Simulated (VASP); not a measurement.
# Energy of CdS along an even scaling of the cell

System: CdS (2 atoms in the cell).
Method: Kohn-Sham DFT of a periodic cell, PBE, VASP PAW PBE potentials, recommended, no spin polarisation (VASP 6.6.1).

The 7 runs differ only in the geometry, by an even scaling of the cell at fixed fractional positions. The structure derives from a Materials Project entry.

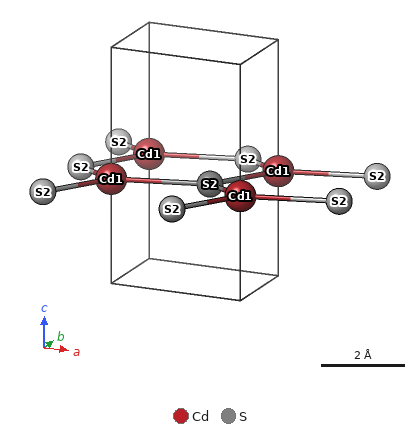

Figure 1. The structure of run 4 (ball-and-stick view of the cell of the calculation, seen slightly off an axis; neighbours outside the cell are drawn fainter; atoms are numbered from 1 in the order of the input).

**INCAR of run 4**
```
SYSTEM = CdS
PREC = Accurate ; ENCUT = 520
EDIFF = 1E-7 ; ISMEAR = -1
SIGMA = 0.05 ; LREAL = .FALSE.
LASPH = .TRUE. ; NELM = 100
ALGO = Normal ; ISIF = 2
LWAVE = .FALSE. ; LCHARG = .TRUE.
GGA = PE ; LELF = .TRUE.
LVHAR = .TRUE. ; NBANDS = 16
```

**KPOINTS of run 4**
```
Automatic mesh
0
G
  7 7 5
  0 0 0
```

**POSCAR of run 4**
```
CdS
1.0
    4.2611695877      0.0000000000      0.0000000000
   -2.1305847939      3.6902811128      0.0000000000
    0.0000000000      0.0000000000      5.8041729400
Cd S
1 1
Direct
    0.0000000000      0.0000000000      0.4426919200
    0.6666666667      0.3333333333      0.4343080800
```

Command:
```bash
cat potpaw_PBE.64/Cd/POTCAR potpaw_PBE.64/S/POTCAR > POTCAR
mpirun -np 1 vasp_std > vasp.out
```

Run 6 has the same physical settings and fractional positions; its lattice vectors (Å) are:
```
   4.317244    0.000000    0.000000
  -2.158622    3.738843    0.000000
   0.000000    0.000000    5.880552
```

**Results, with one run withheld**

```tsv
run	volume per atom (Å³)	free energy per atom, from the lowest run given (meV)	pressure (GPa)	gap on the mesh (eV)
1	42.897	15.21	1.92	1.58
2	43.810	6.31	1.19	1.54
3	44.722	1.38	0.53	1.51
4	45.635	0.00	−0.06	1.47
5	46.548	1.81	−0.59	1.43
6	47.460	?	?	?
7	48.373	13.67	−1.48	1.31
```

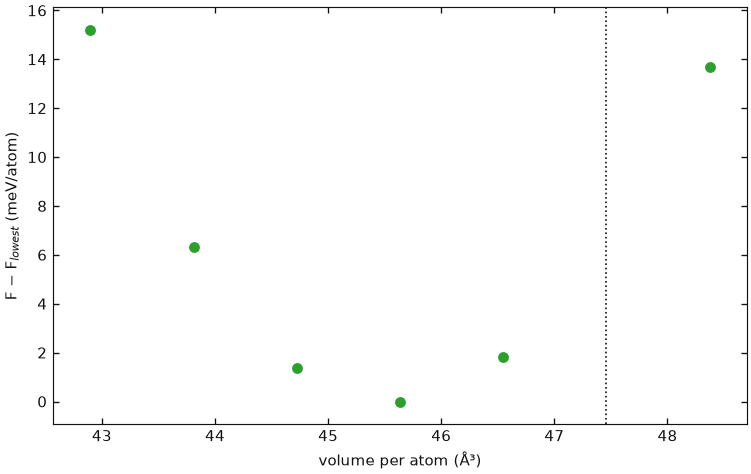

Figure 2. Free energy per atom of the runs given; the dotted line marks run 6.

Estimate the energy of run 6 from the others.

A cubic polynomial in V^(−2/3) (the Birch–Murnaghan form), fitted to the 6 runs given, misses them by under 0.01 meV per atom. With x = V^(−2/3) − 0.07873 Å⁻², it reads F = 0.15396 + 978.71 x + 1.4681e+06 x² + 4.6641e+06 x³ (meV per atom). At run 6 it gives 6.46 meV per atom, and the run itself gives 6.47. The slope of the fit gives a pressure −dF/dV of −1.05 GPa there, and the run prints −1.06 GPa. The fit has its minimum at 45.557 Å³ per atom, where V d²F/dV² gives 28.1 GPa. Cell shape and fractional positions are held, so this is the stiffness under even scaling; the relaxed bulk modulus wasn't computed and can be far lower in a crystal of layers, chains or molecules like this one. The gap on the mesh goes, without turning, from 1.58 eV in run 1 to 1.31 eV in run 7; run 6 has 1.39 eV. These are gaps of this functional on this mesh, which can miss the band edges; they aren't the measured gap.

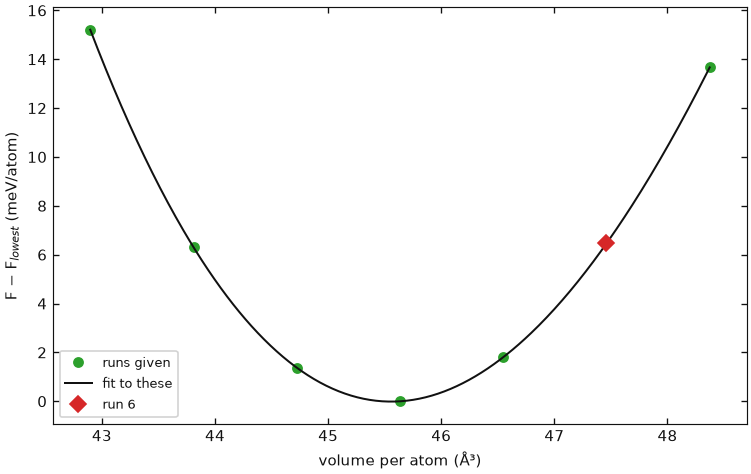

Figure 3. The fit and the withheld run.

**OSZICAR and lines of OUTCAR (run 6)**
```
N       E                     dE             d eps       ncg     rms          rms(c)
DAV:   1     0.107213356736E+03    0.10721E+03   -0.78396E+03  1024   0.931E+02
DAV:   2    -0.425786300737E+00   -0.10764E+03   -0.10178E+03  1280   0.232E+02
DAV:   3    -0.638136466720E+01   -0.59556E+01   -0.59311E+01  1280   0.550E+01
DAV:   4    -0.643903088004E+01   -0.57666E-01   -0.57659E-01  1320   0.538E+00
DAV:   5    -0.644017707040E+01   -0.11462E-02   -0.11462E-02  1320   0.711E-01    0.698E+00
DAV:   6    -0.567209399245E+01    0.76808E+00   -0.12832E+00  1520   0.123E+01    0.562E+00
DAV:   7    -0.563739397352E+01    0.34700E-01   -0.27196E-01  1240   0.337E+00    0.280E+00
DAV:   8    -0.563541423605E+01    0.19797E-02   -0.25781E-02  1144   0.185E+00    0.284E-01
DAV:   9    -0.563523106747E+01    0.18317E-03   -0.32036E-03  1280   0.682E-01    0.132E-01
DAV:  10    -0.563566688661E+01   -0.43582E-03   -0.42903E-04  1072   0.153E-01    0.111E-01
DAV:  11    -0.563594144698E+01   -0.27456E-03   -0.30692E-04  1040   0.113E-01    0.405E-02
DAV:  12    -0.563593235670E+01    0.90903E-05   -0.24594E-05  1472   0.507E-02    0.860E-03
DAV:  13    -0.563593448319E+01   -0.21265E-05   -0.40750E-06  1072   0.137E-02    0.104E-02
DAV:  14    -0.563593436983E+01    0.11336E-06   -0.13946E-07  1216   0.431E-03    0.301E-03
DAV:  15    -0.563593435931E+01    0.10528E-07   -0.24260E-08   816   0.136E-03
   1 F= -.56359344E+01 E0= -.56359343E+01  d E =-.758379E-07
[... from OUTCAR:]
  free energy    TOTEN  =        -5.63593436 eV
  energy without entropy =       -5.63593428  energy(sigma->0) =       -5.63593432
 E-fermi :  -1.5440     XC(G=0):  -6.0172     alpha+bet : -3.7059
  free  energy   TOTEN  =        -5.6359343593 eV
  energy  without entropy=       -5.6359342835  energy(sigma->0) =       -5.63593432
```

Wall time of the runs with 2 atoms in the input: PBE single point, 28 s; PBE equation of state (6 runs), 28 to 35 s each. They ran on one MPI rank of Intel Xeon Platinum 8488C (Sapphire Rapids). This isn't a like-for-like benchmark. The hosts were shared, so the times are rough.
